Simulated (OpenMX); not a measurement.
# InTe: 7 runs along one coordinate

System: InTe (2 atoms in the cell).
Method: Kohn-Sham DFT of a periodic cell, PBE, OpenMX 2013 PBE set, no spin polarisation (OpenMX 3.8.5).

The 7 runs differ only in the geometry, by an even scaling of the cell at fixed fractional positions. The structure derives from a Materials Project entry.

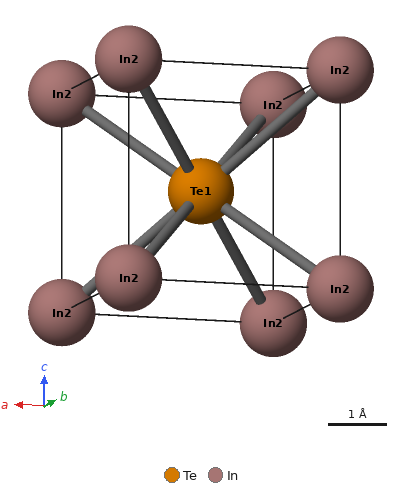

Figure 1. The structure of run 4 (ball-and-stick view of the cell of the calculation, seen at an oblique angle; atoms are numbered from 1 in the order of the input).

## Input of run 4
```
System.CurrrentDirectory             ./
System.Name                          InTe
DATA.PATH                            ./DFT_DATA13
level.of.stdout                      1
level.of.fileout                     0
Species.Number                       2
<Definition.of.Atomic.Species
  Te  Te7.0-s3p2d2f1         Te_PBE13
  In  In7.0-s3p2d2           In_PBE13
Definition.of.Atomic.Species>

Atoms.Number                         2
Atoms.SpeciesAndCoordinates.Unit     FRAC
<Atoms.SpeciesAndCoordinates
    1  Te    0.5000000000    0.5000000000    0.5000000000   8.000  8.000
    2  In    0.0000000000    0.0000000000    0.0000000000   6.500  6.500
Atoms.SpeciesAndCoordinates>

Atoms.UnitVectors.Unit               Ang
<Atoms.UnitVectors
     3.8823560000    0.0000000000    0.0000000000
     0.0000000000    3.8823560000    0.0000000000
     0.0000000000    0.0000000000    3.8823560000
Atoms.UnitVectors>

scf.XcType                           GGA-PBE
scf.SpinPolarization                 off
scf.ElectronicTemperature            580.226
scf.energycutoff                     500.0
scf.maxIter                          100
scf.EigenvalueSolver                 band
scf.Kgrid                            7 7 7
scf.Mixing.Type                      rmm-diisk
scf.Init.Mixing.Weight               0.05
scf.Min.Mixing.Weight                0.001
scf.Max.Mixing.Weight                0.3
scf.Mixing.History                   25
scf.Mixing.StartPulay                8
scf.criterion                        1.0e-8
scf.stress.tensor                    on
MD.Type                              nomd
```

Command:
```bash
openmx InTe.dat -nt 1 > InTe.std
```

Run 3 has the same physical settings and fractional positions; its lattice vectors (Å) are:
```
   3.856299    0.000000    0.000000
   0.000000    3.856299    0.000000
   0.000000    0.000000    3.856299
```

## Results, with one run withheld

```tsv
run	volume per atom (Å³)	free energy per atom, from the lowest run given (meV)
1	27.503	25.39
2	28.088	14.03
3	28.674	?
4	29.259	1.53
5	29.844	0.00
6	30.429	1.23
7	31.014	5.02
```

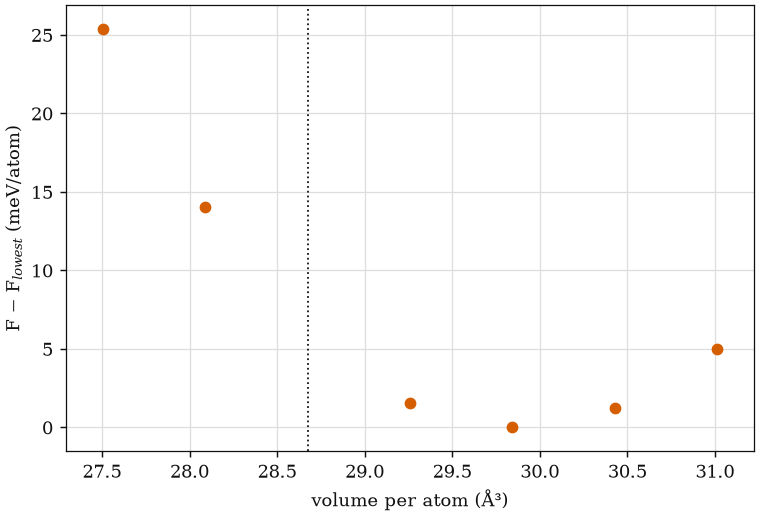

Figure 2. Free energy per atom of the runs given; the dotted line marks run 3.

Fit the runs given and predict run 3.

A cubic polynomial in V^(−2/3) (the Birch–Murnaghan form), fitted to the 6 runs given, misses them by at most 0.03 meV per atom. With x = V^(−2/3) − 0.10519 Å⁻², it reads F = 1.2963 + 1977.8 x + 7.4156e+05 x² − 3.754e+06 x³ (meV per atom). At run 3 it gives 6.14 meV per atom, and the run itself gives 6.06. The fit has its minimum at 29.872 Å³ per atom, where V d²F/dV² gives 38.9 GPa: the bulk modulus at this level, since symmetry fixes the shape and the positions.

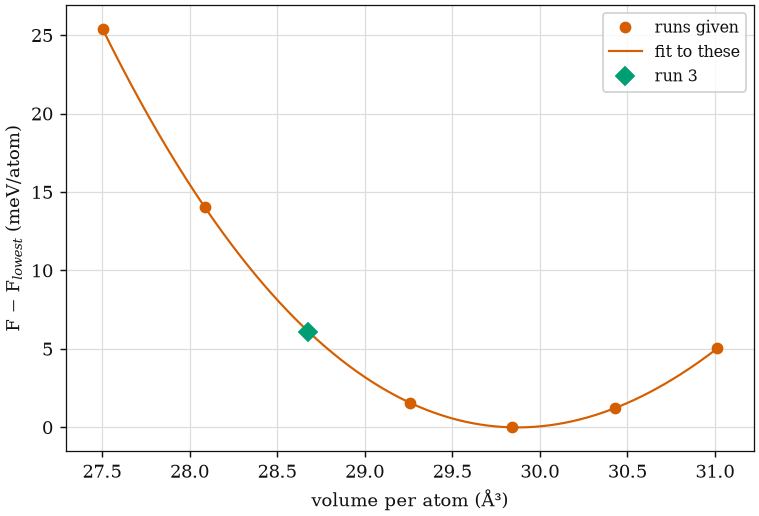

Figure 3. The fit and the withheld run.

## Some lines of the output (run 3)
```
[...]
  Cell_Volume =    386.997938902878 (Bohr^3)
        Total energy (Hartree) at MD = 1
   kloop=0
   kloop=1
   kloop=171
```

Notes: Points of doubt noted for this run: few d functions beyond semicore. With a small basis of atomic orbitals these values can differ much from converged plane-wave results.

Timing: 7 timed runs behind this (PBE single point; inputs of 2 atoms) needed 67 to 79 s of wall time each (median 75 s), on one thread of Arm Neoverse V2. The hosts were shared with other jobs.
